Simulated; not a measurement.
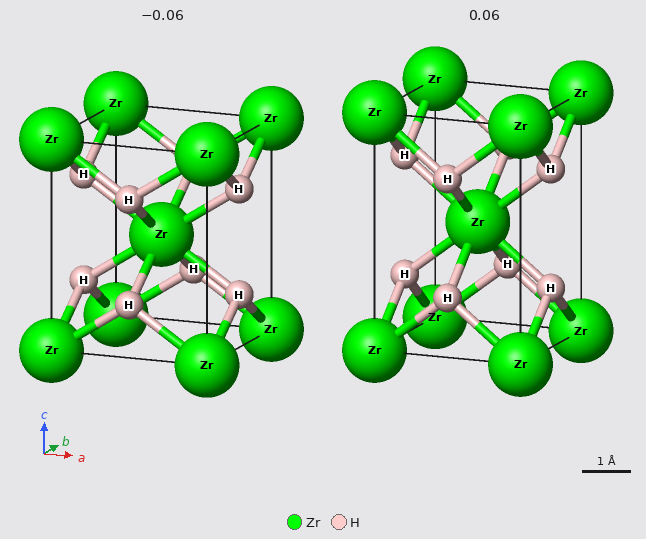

Solid ZrH2 (set up in Fm-3m), under uniaxial strain along c (a, b relaxed, atoms fixed by symmetry), with energies (extrapolated to zero smearing) counted from the relaxed crystal, which is the row at zero; the cubic crystal is set up in a tetragonal cell with a = a(cubic)/√2 and c = a(cubic). The picture shows the first and the last member. A ball-and-stick model of the cell of the calculation, seen slightly off an axis.

Computed with an electronic-structure code: DFT PBE, scalar-relativistic, plane waves, PAW. (plane-wave cutoff 420 eV; k-point mesh 10 × 10 × 8; occupations gaussian; smearing width 0.1 eV; no spin polarisation; force threshold 0.008 eV/Å)

| strain | energy (meV/atom) | a (Å) | c (Å) |
| --- | --- | --- | --- |
| −0.06 | −7.61 | 3.507 | 4.520 |
| −0.04 | −4.92 | 3.476 | 4.616 |
| −0.02 | −1.75 | 3.443 | 4.712 |
| 0.0 | 0.00 | 3.400 | 4.808 |
| 0.02 | −1.45 | 3.357 | 4.904 |
| 0.04 | ? | ? | ? |
| 0.06 | −6.04 | 3.293 | 5.097 |

Estimate the missing row from the others, and compare with the calculation.

Answer. A parabola through three neighbouring rows (0.0, 0.02, 0.06) gives, with Lagrange weights, (−0.3333)(0.00) + (1.0000)(−1.45) + (0.3333)(−6.04) = −3.46 meV/atom. The calculation gives −4.17 meV/atom (a = 3.323 Å, c = 5.000 Å). The estimate is 0.71 meV/atom too high. Both neighbours of the unstrained cell lie lower, so it is unstable to this strain at this level. From the first member to the last: Zr–Zr 3.507 → 3.293 Å, Zr–Zr 3.355 → 3.452 Å, H–Zr 2.086 → 2.082 Å.

The whole series:

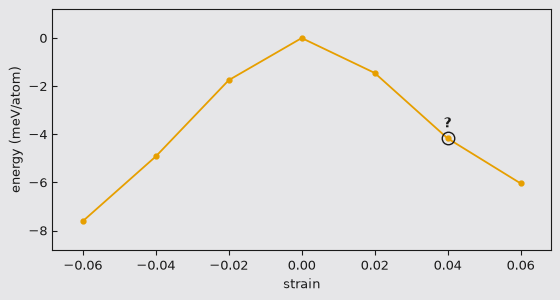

Wall-clock times with 6 atoms in the input, where recorded: PBE single point, 8.6 s; PBE cell relaxation (6 runs), 41 to 51 s each. They ran on one thread (processor not recorded). Each time covers all that its run computed. The program was a development build.
